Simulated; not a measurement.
**Ti₂Al₆O: geometry relaxation (part 3 of 3)**

Continued. System: Ti₂Al₆O (slab, 9 atoms in the cell). Method: DFT, PBE, plane waves, PAW, Ueff = 40 eV on Ti d, no spin polarisation; cutoff 420 eV, 7×7×1 k-mesh, Gaussian smearing of 0.1 eV. The structure derives from an entry of the Crystallography Open Database. Some settings of this run were made unusual or wrong on purpose. The input holds or restrains some coordinates.

Geometry of the input (Å; fractional positions):
```
3.9333  0.0000  0.0000
0.0000  4.0077  0.0000
0.0000  0.0000  25.0747
Al 0.5000  0.0000  0.3390
Al 0.0000  0.5000  0.3390
Ti 0.0000  0.0000  0.4146
Al 0.5000  0.5000  0.4228
Al 0.0000  0.5000  0.4992
Ti 0.5000  0.0000  0.5059
Al 0.0000  0.0000  0.5837
Al 0.5000  0.5000  0.5838
O  0.5000  0.5000  0.6588
```

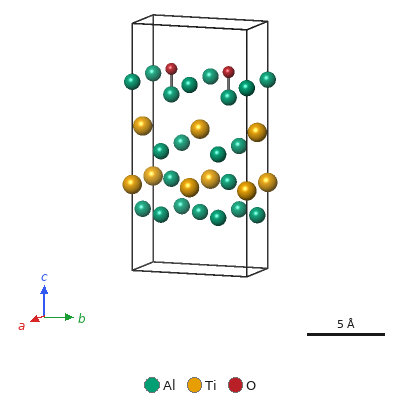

*The geometry at step 14 of the log (ball-and-stick view of the 1 × 2 repeat of the cell, with the vacuum cut short, seen slightly off an axis).*

## Trajectory as extended XYZ, continued
```
9
Lattice="3.9333 0.0000 0.0000 0.0000 4.0077 0.0000 0.0000 0.0000 25.0747" Properties=species:S:1:pos:R:3:forces:R:3 step=4 energy=-8746.29869
Al    1.9666    0.0000    8.5000    0.0000   0.0000  -3.0585
Al    0.0000    2.0039    8.5000    0.0000   0.0000  -2.8842
Ti    0.0000    0.0000   10.3956    0.0000   0.0000   1.4362
Al    1.9666    2.0039   10.6007    0.0000   0.0000  -0.1352
Al    0.0000    2.0039   12.7450    0.0000   0.0000   0.6732
Ti    1.9666    0.0000   13.0179    0.0000   0.0000   0.5624
Al    0.0000    0.0000   15.2250    0.0000   0.0000   2.1367
Al    1.9666    2.0039   14.9948    0.0000   0.0000   0.4879
O     1.9666    2.0039   16.6329    0.0000   0.0000   0.7762
9
Lattice="3.9333 0.0000 0.0000 0.0000 4.0077 0.0000 0.0000 0.0000 25.0747" Properties=species:S:1:pos:R:3:forces:R:3 step=5 energy=-8746.91642
Al    1.9666    0.0000    8.5000    0.0000   0.0000  -3.1117
Al    0.0000    2.0039    8.5000    0.0000   0.0000  -2.9474
Ti    0.0000    0.0000   10.3956    0.0000   0.0000   2.1005
Al    1.9666    2.0039   10.6007    0.0000   0.0000   0.0434
Al    0.0000    2.0039   12.7978    0.0000   0.0000   0.4534
Ti    1.9666    0.0000   13.1031    0.0000   0.0000   0.5956
Al    0.0000    0.0000   15.4250    0.0000   0.0000   1.8156
Al    1.9666    2.0039   15.1175    0.0000   0.0000   0.3888
O     1.9666    2.0039   16.7605    0.0000   0.0000   0.6628
9
Lattice="3.9333 0.0000 0.0000 0.0000 4.0077 0.0000 0.0000 0.0000 25.0747" Properties=species:S:1:pos:R:3:forces:R:3 step=6 energy=-8747.38839
Al    1.9666    0.0000    8.5000    0.0000   0.0000  -3.1485
Al    0.0000    2.0039    8.5000    0.0000   0.0000  -2.9826
Ti    0.0000    0.0000   10.3956    0.0000   0.0000   2.6062
Al    1.9666    2.0039   10.6007    0.0000   0.0000   0.1954
Al    0.0000    2.0039   12.8360    0.0000   0.0000   0.2600
Ti    1.9666    0.0000   13.1778    0.0000   0.0000   0.5087
Al    0.0000    0.0000   15.6239    0.0000   0.0000   1.5354
Al    1.9666    2.0039   15.1960    0.0000   0.0000   0.3509
O     1.9666    2.0039   16.8426    0.0000   0.0000   0.6746
9
Lattice="3.9333 0.0000 0.0000 0.0000 4.0077 0.0000 0.0000 0.0000 25.0747" Properties=species:S:1:pos:R:3:forces:R:3 step=7 energy=-8747.82942
Al    1.9666    0.0000    8.5000    0.0000   0.0000  -3.1812
Al    0.0000    2.0039    8.5000    0.0000   0.0000  -3.0109
Ti    0.0000    0.0000   10.3956    0.0000   0.0000   3.0356
Al    1.9666    2.0039   10.6007    0.0000   0.0000   0.3522
Al    0.0000    2.0039   12.8407    0.0000   0.0000   0.0570
Ti    1.9666    0.0000   13.2697    0.0000   0.0000   0.4797
Al    0.0000    0.0000   15.8239    0.0000   0.0000   1.2805
Al    1.9666    2.0039   15.3056    0.0000   0.0000   0.3496
O     1.9666    2.0039   16.9575    0.0000   0.0000   0.6390
9
Lattice="3.9333 0.0000 0.0000 0.0000 4.0077 0.0000 0.0000 0.0000 25.0747" Properties=species:S:1:pos:R:3:forces:R:3 step=8 energy=-8748.28675
Al    1.9666    0.0000    8.5000    0.0000   0.0000  -3.2044
Al    0.0000    2.0039    8.5000    0.0000   0.0000  -3.0659
Ti    0.0000    0.0000   10.3956    0.0000   0.0000   3.4032
Al    1.9666    2.0039   10.6007    0.0000   0.0000   0.4746
Al    0.0000    2.0039   12.7886    0.0000   0.0000  -0.1304
Ti    1.9666    0.0000   13.4019    0.0000   0.0000   0.4527
Al    0.0000    0.0000   16.0239    0.0000   0.0000   1.1458
Al    1.9666    2.0039   15.4641    0.0000   0.0000   0.3205
O     1.9666    2.0039   17.1203    0.0000   0.0000   0.6105
9
Lattice="3.9333 0.0000 0.0000 0.0000 4.0077 0.0000 0.0000 0.0000 25.0747" Properties=species:S:1:pos:R:3:forces:R:3 step=9 energy=-8748.65533
Al    1.9666    0.0000    8.5000    0.0000   0.0000  -3.1917
Al    0.0000    2.0039    8.5000    0.0000   0.0000  -3.0929
Ti    0.0000    0.0000   10.3956    0.0000   0.0000   3.5827
Al    1.9666    2.0039   10.6007    0.0000   0.0000   0.5099
Al    0.0000    2.0039   12.7382    0.0000   0.0000  -0.1577
Ti    1.9666    0.0000   13.4992    0.0000   0.0000   0.4548
Al    0.0000    0.0000   16.2186    0.0000   0.0000   0.9809
Al    1.9666    2.0039   15.5769    0.0000   0.0000   0.3136
O     1.9666    2.0039   17.2381    0.0000   0.0000   0.6016
9
Lattice="3.9333 0.0000 0.0000 0.0000 4.0077 0.0000 0.0000 0.0000 25.0747" Properties=species:S:1:pos:R:3:forces:R:3 step=10 energy=-8749.02304
Al    1.9666    0.0000    8.5000    0.0000   0.0000  -3.1835
Al    0.0000    2.0039    8.5000    0.0000   0.0000  -3.1096
Ti    0.0000    0.0000   10.3956    0.0000   0.0000   3.8334
Al    1.9666    2.0039   10.6007    0.0000   0.0000   0.5639
Al    0.0000    2.0039   12.7079    0.0000   0.0000  -0.1327
Ti    1.9666    0.0000   13.6204    0.0000   0.0000   0.3336
Al    0.0000    0.0000   16.4186    0.0000   0.0000   0.8498
Al    1.9666    2.0039   15.7242    0.0000   0.0000   0.3536
O     1.9666    2.0039   17.3922    0.0000   0.0000   0.4928
9
Lattice="3.9333 0.0000 0.0000 0.0000 4.0077 0.0000 0.0000 0.0000 25.0747" Properties=species:S:1:pos:R:3:forces:R:3 step=11 energy=-8749.33649
Al    1.9666    0.0000    8.5000    0.0000   0.0000  -3.1828
Al    0.0000    2.0039    8.5000    0.0000   0.0000  -3.1236
Ti    0.0000    0.0000   10.3956    0.0000   0.0000   4.0713
Al    1.9666    2.0039   10.6007    0.0000   0.0000   0.6044
Al    0.0000    2.0039   12.7024    0.0000   0.0000  -0.1224
Ti    1.9666    0.0000   13.7289    0.0000   0.0000   0.3480
Al    0.0000    0.0000   16.6186    0.0000   0.0000   0.7514
Al    1.9666    2.0039   15.8787    0.0000   0.0000   0.1987
O     1.9666    2.0039   17.5496    0.0000   0.0000   0.4643
9
Lattice="3.9333 0.0000 0.0000 0.0000 4.0077 0.0000 0.0000 0.0000 25.0747" Properties=species:S:1:pos:R:3:forces:R:3 step=12 energy=-8749.59436
Al    1.9666    0.0000    8.5000    0.0000   0.0000  -3.1827
Al    0.0000    2.0039    8.5000    0.0000   0.0000  -3.1369
Ti    0.0000    0.0000   10.3956    0.0000   0.0000   4.2955
Al    1.9666    2.0039   10.6007    0.0000   0.0000   0.6387
Al    0.0000    2.0039   12.7116    0.0000   0.0000  -0.1285
Ti    1.9666    0.0000   13.8338    0.0000   0.0000   0.2936
Al    0.0000    0.0000   16.8186    0.0000   0.0000   0.6847
Al    1.9666    2.0039   16.0105    0.0000   0.0000   0.1848
O     1.9666    2.0039   17.6872    0.0000   0.0000   0.3585
9
Lattice="3.9333 0.0000 0.0000 0.0000 4.0077 0.0000 0.0000 0.0000 25.0747" Properties=species:S:1:pos:R:3:forces:R:3 step=13 energy=-8749.78795
Al    1.9666    0.0000    8.5000    0.0000   0.0000  -3.1692
Al    0.0000    2.0039    8.5000    0.0000   0.0000  -3.1499
Ti    0.0000    0.0000   10.3956    0.0000   0.0000   4.3772
Al    1.9666    2.0039   10.6007    0.0000   0.0000   0.6246
Al    0.0000    2.0039   12.6967    0.0000   0.0000  -0.0108
Ti    1.9666    0.0000   13.9121    0.0000   0.0000   0.2312
Al    0.0000    0.0000   17.0136    0.0000   0.0000   0.5757
Al    1.9666    2.0039   16.1007    0.0000   0.0000   0.2084
O     1.9666    2.0039   17.7829    0.0000   0.0000   0.3165
9
Lattice="3.9333 0.0000 0.0000 0.0000 4.0077 0.0000 0.0000 0.0000 25.0747" Properties=species:S:1:pos:R:3:forces:R:3 step=14 energy=-8749.95935
Al    1.9666    0.0000    8.5000    0.0000   0.0000  -3.1528
Al    0.0000    2.0039    8.5000    0.0000   0.0000  -3.1434
Ti    0.0000    0.0000   10.3956    0.0000   0.0000   4.4985
Al    1.9666    2.0039   10.6007    0.0000   0.0000   0.6244
Al    0.0000    2.0039   12.7064    0.0000   0.0000   0.0028
Ti    1.9666    0.0000   13.9938    0.0000   0.0000   0.1795
Al    0.0000    0.0000   17.2086    0.0000   0.0000   0.4885
Al    1.9666    2.0039   16.1966    0.0000   0.0000   0.2721
O     1.9666    2.0039   17.8851    0.0000   0.0000   0.2316
9
Lattice="3.9333 0.0000 0.0000 0.0000 4.0077 0.0000 0.0000 0.0000 25.0747" Properties=species:S:1:pos:R:3:forces:R:3 step=15 energy=-8750.10965
Al    1.9666    0.0000    8.5000    0.0000   0.0000  -3.1297
Al    0.0000    2.0039    8.5000    0.0000   0.0000  -3.1217
Ti    0.0000    0.0000   10.3956    0.0000   0.0000   4.5914
Al    1.9666    2.0039   10.6007    0.0000   0.0000   0.6250
Al    0.0000    2.0039   12.7147    0.0000   0.0000   0.0285
Ti    1.9666    0.0000   14.0718    0.0000   0.0000   0.1710
Al    0.0000    0.0000   17.4060    0.0000   0.0000   0.3894
Al    1.9666    2.0039   16.2999    0.0000   0.0000   0.2263
O     1.9666    2.0039   17.9914    0.0000   0.0000   0.2294
9
Lattice="3.9333 0.0000 0.0000 0.0000 4.0077 0.0000 0.0000 0.0000 25.0747" Properties=species:S:1:pos:R:3:forces:R:3 step=16 energy=-8750.24845
Al    1.9666    0.0000    8.5000    0.0000   0.0000  -3.1021
Al    0.0000    2.0039    8.5000    0.0000   0.0000  -3.0834
Ti    0.0000    0.0000   10.3956    0.0000   0.0000   4.7090
Al    1.9666    2.0039   10.6007    0.0000   0.0000   0.6416
Al    0.0000    2.0039   12.7350    0.0000   0.0000   0.0282
Ti    1.9666    0.0000   14.1708    0.0000   0.0000   0.1300
Al    0.0000    0.0000   17.6060    0.0000   0.0000   0.3038
Al    1.9666    2.0039   16.4297    0.0000   0.0000   0.1766
O     1.9666    2.0039   18.1243    0.0000   0.0000   0.1976
9
Lattice="3.9333 0.0000 0.0000 0.0000 4.0077 0.0000 0.0000 0.0000 25.0747" Properties=species:S:1:pos:R:3:forces:R:3 step=17 energy=-8750.35904
Al    1.9666    0.0000    8.5000    0.0000   0.0000  -3.0747
Al    0.0000    2.0039    8.5000    0.0000   0.0000  -3.0379
Ti    0.0000    0.0000   10.3956    0.0000   0.0000   4.8222
Al    1.9666    2.0039   10.6007    0.0000   0.0000   0.6673
Al    0.0000    2.0039   12.7605    0.0000   0.0000   0.0289
Ti    1.9666    0.0000   14.2739    0.0000   0.0000   0.1073
Al    0.0000    0.0000   17.8060    0.0000   0.0000   0.2225
Al    1.9666    2.0039   16.5686    0.0000   0.0000   0.1419
O     1.9666    2.0039   18.2677    0.0000   0.0000   0.1237
9
Lattice="3.9333 0.0000 0.0000 0.0000 4.0077 0.0000 0.0000 0.0000 25.0747" Properties=species:S:1:pos:R:3:forces:R:3 step=18 energy=-8750.43678
Al    1.9666    0.0000    8.5000    0.0000   0.0000  -3.0555
Al    0.0000    2.0039    8.5000    0.0000   0.0000  -2.9965
Ti    0.0000    0.0000   10.3956    0.0000   0.0000   4.9278
Al    1.9666    2.0039   10.6007    0.0000   0.0000   0.7063
Al    0.0000    2.0039   12.7875    0.0000   0.0000   0.0302
Ti    1.9666    0.0000   14.3799    0.0000   0.0000   0.0642
Al    0.0000    0.0000   18.0060    0.0000   0.0000   0.1697
Al    1.9666    2.0039   16.7067    0.0000   0.0000   0.0880
O     1.9666    2.0039   18.4085    0.0000   0.0000   0.0651
9
Lattice="3.9333 0.0000 0.0000 0.0000 4.0077 0.0000 0.0000 0.0000 25.0747" Properties=species:S:1:pos:R:3:forces:R:3 step=19 energy=-8750.48587
Al    1.9666    0.0000    8.5000    0.0000   0.0000  -3.0431
Al    0.0000    2.0039    8.5000    0.0000   0.0000  -2.9630
Ti    0.0000    0.0000   10.3956    0.0000   0.0000   5.0311
Al    1.9666    2.0039   10.6007    0.0000   0.0000   0.7487
Al    0.0000    2.0039   12.8193    0.0000   0.0000  -0.0017
Ti    1.9666    0.0000   14.4773    0.0000   0.0000   0.0326
Al    0.0000    0.0000   18.2060    0.0000   0.0000   0.1494
Al    1.9666    2.0039   16.8310    0.0000   0.0000   0.0673
O     1.9666    2.0039   18.5352    0.0000   0.0000  -0.0234
9
Lattice="3.9333 0.0000 0.0000 0.0000 4.0077 0.0000 0.0000 0.0000 25.0747" Properties=species:S:1:pos:R:3:forces:R:3 step=20 energy=-8750.51720
Al    1.9666    0.0000    8.5000    0.0000   0.0000  -3.0274
Al    0.0000    2.0039    8.5000    0.0000   0.0000  -2.9439
Ti    0.0000    0.0000   10.3956    0.0000   0.0000   5.0719
Al    1.9666    2.0039   10.6007    0.0000   0.0000   0.7534
Al    0.0000    2.0039   12.8298    0.0000   0.0000  -0.0041
Ti    1.9666    0.0000   14.5243    0.0000   0.0000   0.0092
Al    0.0000    0.0000   18.4060    0.0000   0.0000   0.1318
Al    1.9666    2.0039   16.8792    0.0000   0.0000   0.0365
O     1.9666    2.0039   18.5806    0.0000   0.0000  -0.0293
9
Lattice="3.9333 0.0000 0.0000 0.0000 4.0077 0.0000 0.0000 0.0000 25.0747" Properties=species:S:1:pos:R:3:forces:R:3 step=21 energy=-8750.53211
Al    1.9666    0.0000    8.5000    0.0000   0.0000  -3.0067
Al    0.0000    2.0039    8.5000    0.0000   0.0000  -2.9235
Ti    0.0000    0.0000   10.3956    0.0000   0.0000   5.0819
Al    1.9666    2.0039   10.6007    0.0000   0.0000   0.7376
Al    0.0000    2.0039   12.8288    0.0000   0.0000   0.0096
Ti    1.9666    0.0000   14.5329    0.0000   0.0000   0.0060
Al    0.0000    0.0000   18.6060    0.0000   0.0000   0.0072
Al    1.9666    2.0039   16.8789    0.0000   0.0000   0.0215
O     1.9666    2.0039   18.5776    0.0000   0.0000   0.0675
9
Lattice="3.9333 0.0000 0.0000 0.0000 4.0077 0.0000 0.0000 0.0000 25.0747" Properties=species:S:1:pos:R:3:forces:R:3 step=22 energy=-8750.53624
Al    1.9666    0.0000    8.5000    0.0000   0.0000  -3.0019
Al    0.0000    2.0039    8.5000    0.0000   0.0000  -2.9104
Ti    0.0000    0.0000   10.3956    0.0000   0.0000   5.1551
Al    1.9666    2.0039   10.6007    0.0000   0.0000   0.7711
Al    0.0000    2.0039   12.8502    0.0000   0.0000   0.0195
Ti    1.9666    0.0000   14.6123    0.0000   0.0000  -0.0212
Al    0.0000    0.0000   18.6977    0.0000   0.0000  -0.0036
Al    1.9666    2.0039   16.9879    0.0000   0.0000   0.0009
O     1.9666    2.0039   18.6898    0.0000   0.0000  -0.0088
9
Lattice="3.9333 0.0000 0.0000 0.0000 4.0077 0.0000 0.0000 0.0000 25.0747" Properties=species:S:1:pos:R:3:forces:R:3 step=23 energy=-8750.53624
Al    1.9666    0.0000    8.5000    0.0000   0.0000  -3.0019
Al    0.0000    2.0039    8.5000    0.0000   0.0000  -2.9104
Ti    0.0000    0.0000   10.3956    0.0000   0.0000   5.1551
Al    1.9666    2.0039   10.6007    0.0000   0.0000   0.7711
Al    0.0000    2.0039   12.8502    0.0000   0.0000   0.0195
Ti    1.9666    0.0000   14.6123    0.0000   0.0000  -0.0216
Al    0.0000    0.0000   18.6977    0.0000   0.0000  -0.0036
Al    1.9666    2.0039   16.9879    0.0000   0.0000   0.0005
O     1.9666    2.0039   18.6898    0.0000   0.0000  -0.0086
```

## Outcome

```json
{"quantity": "outcome", "value": "converged under the restraints of the input"}
{"quantity": "electrons treated", "value": "48"}
{"quantity": "free energy", "value": "−8750.5362 eV"}
{"quantity": "Fermi energy", "value": "1.546 eV"}
{"quantity": "gap on the k-point mesh", "value": "none (metallic)"}
{"quantity": "final volume", "value": "395.27 Å³"}
{"quantity": "largest force (length of the vector) at the end, held atoms and coordinates included", "value": "5.155 eV/Å"}
{"quantity": "hardware", "value": "1 thread of Intel Xeon (Granite Rapids), 32 GiB of memory available, shared host"}
{"quantity": "wall time", "value": "5.2 min"}
{"quantity": "peak memory", "value": "0.74 GiB"}
```

## What went wrong

A setting was made wrong on purpose: an enormous or negative U (`hamiltonian.hubbard`). Such a U lies far outside the physical range. The run converged all the same; its numbers are those of the faulty input and shouldn't be used.
